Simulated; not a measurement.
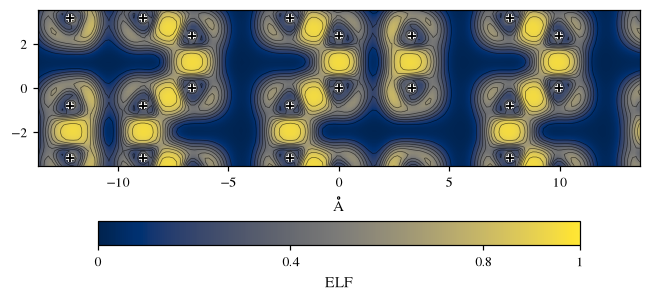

The ELF on a plane through atoms (crosses mark nuclei in the plane).

These are results of DFT r2SCAN, scalar-relativistic, plane waves, PAW, not measurements.

Candidates:
A. Si, a = 3.83 Å, b = 26.55 Å, c = 6.34 Å, α = 90.00°, β = 90.00°, γ = 90.00°. Space group Cmcm; a cell that goes back to a database of computed crystals (as listed there, or changed since), not necessarily the ambient phase; not relaxed (largest force 0.4 eV/Å).
B. Ge, a = 2.82 Å, b = 3.90 Å, c = 14.58 Å, α = 88.80°, β = 86.68°, γ = 68.84°. Space group P-1; a cell that goes back to a database of computed crystals (as listed there, or changed since), not necessarily the ambient phase.
C. TiSi, a = 5.79 Å, b = 5.79 Å, c = 5.79 Å, α = 90.00°, β = 90.00°, γ = 90.00°. Space group F-43m; started from the zinc blende prototype, which need not be the ambient phase; computed without spin polarisation.

Which candidate gave the map?

Answer. Candidate A: Si on the (100) plane of the conventional cell, which holds Si. Si–Si (2.37 Å): the ELF peaks at about 0.95 between the atoms.

Wall time of the runs: r2SCAN cell relaxation (2 atoms), 40 s on one thread; r2SCAN single point (2 runs, 8 to 16 atoms), 10 s to 3.6 min each on 2 threads. They ran on various AMD EPYC and Intel Xeon processors. This isn't a like-for-like benchmark. The hosts were shared, and the program was a development build.
